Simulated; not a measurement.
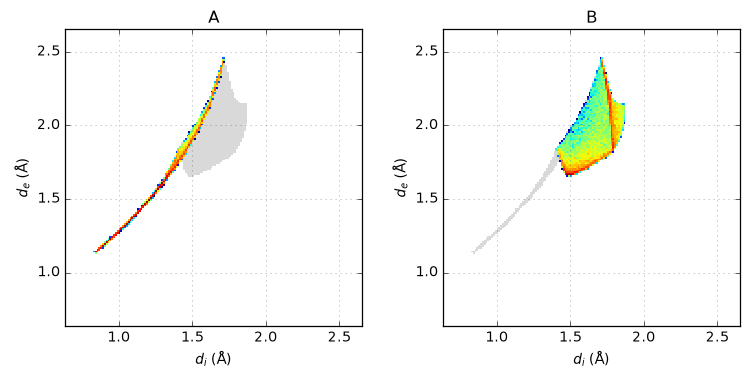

Fingerprint plots of the Hirshfeld surface computed for one C₂ unit (covalently bonded non-metal atoms) in Rb₂PtC₂ (P-3m1, No. 164), each panel colouring one kind of contact over the whole plot in grey. The kinds are C···Pt, C···Rb, in shuffled order.

The surface is where the fragment's share of the procrystal density (the sum of the densities of spherically averaged neutral Hartree-Fock atoms) equals one half. d_i and d_e are the distances from the surface to the nearest nucleus inside and outside. From Rb on the atoms have core potentials, so only their outer electrons count.

Source of the atomic positions: the geometry relaxed with DFT PBE+D3(BJ), scalar-relativistic, plane waves, PAW.

```cif
data_structure
_symmetry_space_group_name_H-M 'P-3m1'
_symmetry_Int_Tables_number 164
_cell_length_a 5.3632
_cell_length_b 5.3632
_cell_length_c 5.2215
_cell_angle_alpha 90.000
_cell_angle_beta 90.000
_cell_angle_gamma 120.000
_cell_volume 130.07
loop_
_atom_site_label
_atom_site_type_symbol
_atom_site_symmetry_multiplicity
_atom_site_Wyckoff_symbol
_atom_site_fract_x
_atom_site_fract_y
_atom_site_fract_z
_atom_site_occupancy
Rb1 Rb 2 d 0.33333 0.66667 0.27851 1
Pt1 Pt 1 a 0.00000 0.00000 0.00000 1
C1 C 2 c 0.00000 0.00000 0.37819 1
```

### Which panel shows which contact, and what share of the surface does each take?

A: C···Pt, 39 % of the area, smallest d_i + d_e about 2.0 Å. B: C···Rb, 61 % of the area, smallest d_i + d_e about 3.1 Å.

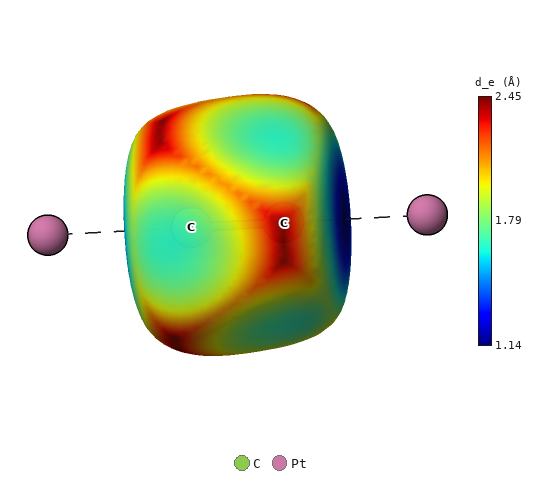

Hirshfeld surface computed for one C₂ unit (covalently bonded non-metal atoms) in Rb2PtC2 (P-3m1, No. 164), coloured by d_e. Dashed lines lead to the closest neighbours outside.

The PBE+D3(BJ) cell relaxation behind this (5 atoms in its input) took 38 s of wall time on one thread of Arm Neoverse V2. The command was `dft run input.yaml --threads 1 --pin off --max-ram 2560MiB --backend cpu --events-out ev --progress --plain --runs-dir out`. The host was shared with other jobs. The program was a development build.
